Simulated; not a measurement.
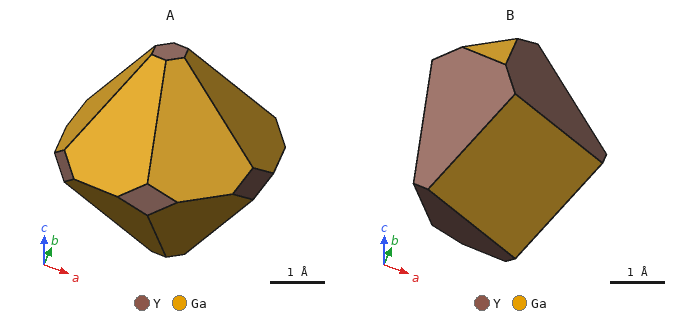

Computed Voronoi cells of the 2 sites of this structure, drawn to one scale and in one orientation; each face has the colour of the neighbour behind it.

YGa2, space group P6/mmm (No. 191), a = 4.173 Å, b = 4.173 Å, c = 4.142 Å, α = 90.00°, β = 90.00°, γ = 120.00°

```
site  Wyckoff       x       y       z
   Y       1a  0.0000  0.0000  0.0000
  Ga       2d  0.3333  0.6667  0.5000
```

Origin: the end point of a relaxation with the program, DFT r2SCAN, scalar-relativistic, plane waves, PAW.

Which cell belongs to which site?

A is Y (12 faces above 1 % of the solid angle, 24.4 Å³, mostly facing Ga); B is Ga (9 faces above 1 % of the solid angle, 19.1 Å³, facing Ga 53 %, Y 47 %).

The r2SCAN cell relaxation behind this (3 atoms in its input) took 2.4 min on one thread (processor not recorded). The program was a development build.
